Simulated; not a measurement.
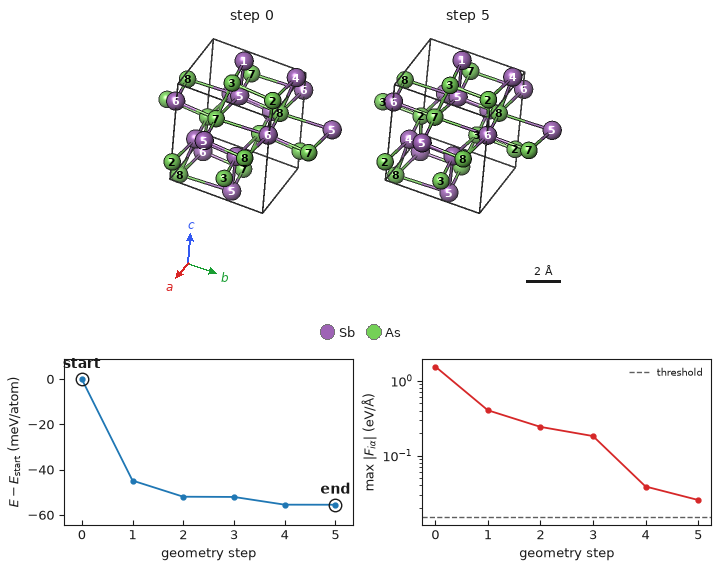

First and last geometry of a relaxation of crystalline SbAs (set up in P1), with the history of the run. A ball-and-stick model of the cell of the calculation, seen from a free direction.

Case: 4 of 8 As sites taken by Sb, cell and atoms relaxed.

Level of theory: DFT PBE+D3(BJ), scalar-relativistic, plane waves, PAW.

The input:
```yaml
crystal:
  lattice:
    - [4.0307403746, 0.0, -4.4358199584]
    - [4.0307403746, 0.0, 4.4358199584]
    - [-2.0153701873, -5.7031793244, 0.0]
  atoms:
    - { symbol: Sb, position: [0.5808644771, 0.5351246706, 0.2319782954] }
    - { symbol: As, position: [0.0808644771, 0.0351246706, 0.2319782954] }
    - { symbol: As, position: [0.0351246706, 0.5808644771, 0.2319782954] }
    - { symbol: Sb, position: [0.5351246706, 0.0808644771, 0.2319782954] }
    - { symbol: Sb, position: [0.4191355229, 0.4648753294, 0.7680217046] }
    - { symbol: Sb, position: [0.9191355229, 0.9648753294, 0.7680217046] }
    - { symbol: As, position: [0.9648753294, 0.4191355229, 0.7680217046] }
    - { symbol: As, position: [0.4648753294, 0.9191355229, 0.7680217046] }
basis:
  ecutwfc: 420
kpoints:
  mp_grid: { grid: [6, 6, 6] }
hamiltonian:
  xc: pbe
  dispersion: d3bj
scf:
  occupations: { method: gaussian, width: 0.1 }
output:
  forces: true
  stress: true
  eigenvalues: true
relax:
  adjacent_minimum: "off"
  f_tol: 0.015
  max_steps: 60
  cell: { stress_tol: 0.15 }
```

Launched with:
```bash
dft run input.yaml --threads 1 --pin off --max-ram 2560MiB --backend cpu --events-out ev --progress --plain --runs-dir out
```

Question: What do the curves and the structures tell?

Answer: The run was cut off at its time limit before it had confirmed the relaxation, so the last structure need not be the relaxed one. The atom that moves furthest relative to the cell is As2 (0.18 Å roughly along [1 −3 1]). By element the largest moves are As 0.18 Å, Sb 0.17 Å. The drawn cell changes as follows: a 5.994 → 5.990 Å (−0.1 %), b 5.994 → 6.067 Å (+1.2 %), c 6.049 → 6.047 Å (0.0 %), α 102.9° → 101.5°, β 102.9° → 104.3°, γ 95.5° → 95.8°; the volume changes by +1.0 %. Near-neighbour distances that change, for instance: Sb1–Sb5 2.677 → 2.918 Å, As3–As7 2.677 → 2.475 Å, As2–As3 2.710 → 2.516 Å, Sb1–Sb4 2.710 → 2.882 Å. Bond angles that change, for instance: As3–As7–Sb6 95.8° → 100.7°, As2–As3–As7 95.8° → 100.5°, Sb1–Sb5–As7 95.8° → 92.1°. The space group stays P1 (No. 1). The energy falls by 55.5 meV per atom in 5 geometry steps. Largest force component: 1.6 eV/Å at the start, 0.026 eV/Å at the end. The pressure goes from 0.90 to −0.07 GPa. The run took 9.6 min on 1 thread of Intel(R) Xeon(R) 6975P-C (Granite Rapids), with other jobs on the host, peak memory 1.4 GiB.
